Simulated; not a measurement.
TePt (slab)

```xyz
8
Lattice="3.9426 0.0000 0.0000 -1.9713 3.4144 0.0000 0.0000 0.0000 25.5723" Properties=species:S:1:pos:R:3 pbc="T T T"
Te    0.0000    0.0000    4.5000
Pt    1.9713    1.1381    5.7689
Pt    0.0000    2.2763    7.2671
Te    0.0000    0.0000    8.5360
Te   -0.9856    1.7072   12.1663
Pt    0.9856    0.5691   13.4352
Pt    0.9857    2.8453   14.9335
Te   -0.9856    1.7072   16.2024
```

PAW files of the earlier set (soft_1).

Theory: DFT PBE+D3(BJ), scalar-relativistic, plane waves, PAW.

**Predict the valence pseudo-density and electron localisation function between the atoms.**

Te–Pt (2.61 Å): ρ is about 0.54 e/Å³ halfway; the ELF is about 0.50 at the midpoint.

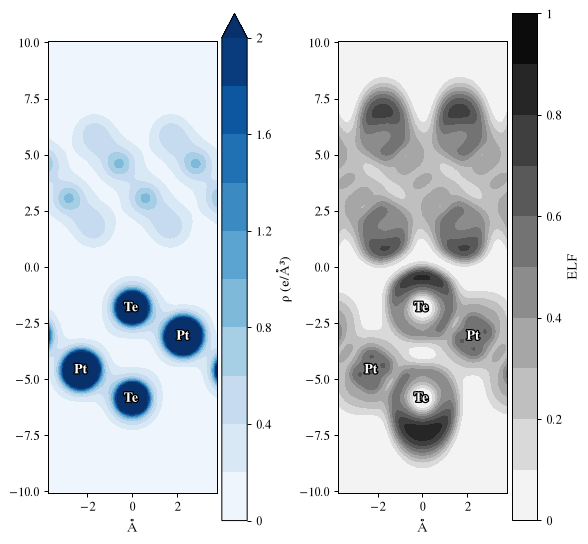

Computed valence pseudo-density and electron localisation function on the (110) plane of the calculation cell, a cut from vacuum to vacuum, in this order. 

The density is the valence pseudo-density of a PAW calculation; it isn't the true density close to the nuclei.

Run time: the PBE+D3(BJ) single point behind this (8 atoms in its input) took 11 s (wall time) on 4 threads of Intel Xeon 6975P-C (Granite Rapids), with a peak memory of 1.2 GiB. The host was shared, and the program was a development build.
